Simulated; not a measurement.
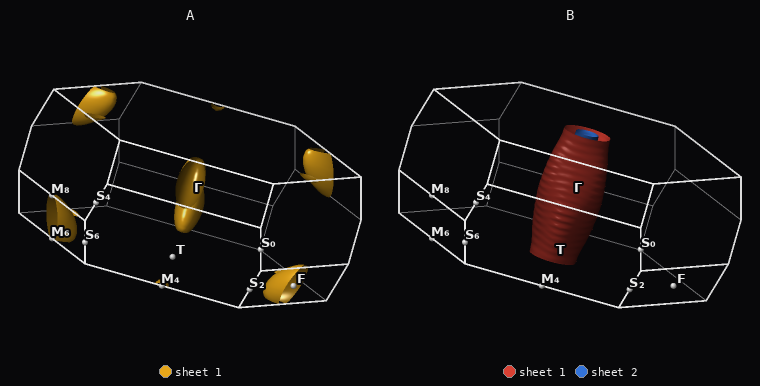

Constant-energy surfaces of RbLuSe2 in space group R-3m near its two band edges (0.20 eV into the valence band, 0.10 eV into the conduction band), in unknown order.

Method: DFT PBE, scalar-relativistic, plane waves, PAW; levels and slopes on a dense k mesh at the converged density. No spin polarisation. Mesh 18×18×18, interpolated with the band slopes. Unrelaxed database geometry.

Masses come from a second pass at points close to the extrema; at the energies drawn a band may no longer be parabolic.

Which panel shows the holes and which the electrons?

B shows the valence band (holes), A the conduction band (electrons).

Describe the extrema and the gap.

Valence band (extrema up to 0.20 eV from the edge): one maximum at Γ, two bands meeting there, with masses of 0.17 and 0.70 mₑ along x, 0.17 and 0.70 mₑ along y and 2.19 mₑ along z. Band 33 forms the valence edge; band 32 meets it there. The surfaces also take in T, where this band lies 0.11 eV below its edge, so they needn't be separate pockets.
Conduction band (extrema up to 0.10 eV from the edge): three equivalent minima at F, principal masses 0.26, 0.51 and 1.82 mₑ. Band 34 forms the conduction edge.
The gap is indirect, 1.91 eV at this level of theory (semilocal functionals give gaps that are too small, and can reorder valleys that lie close).

Where one band's surface lies inside another's, the outer one hides all or part of it.

Spin-orbit coupling, left out here, can change the gap, its kind, the place of the band edges and the masses, since the compound holds Rb, Lu and Se.

The run behind this (4 atoms in its input) took 2.5 min (wall time) on one thread of Arm Neoverse V2, with a peak memory of 1.3 GiB. Command: `dft run input.yaml --threads 1 --pin off --max-ram 3072MiB --backend cpu --events-out ev --progress --plain --runs-dir out`. The host was shared, so the time is rough. The program was a development build.
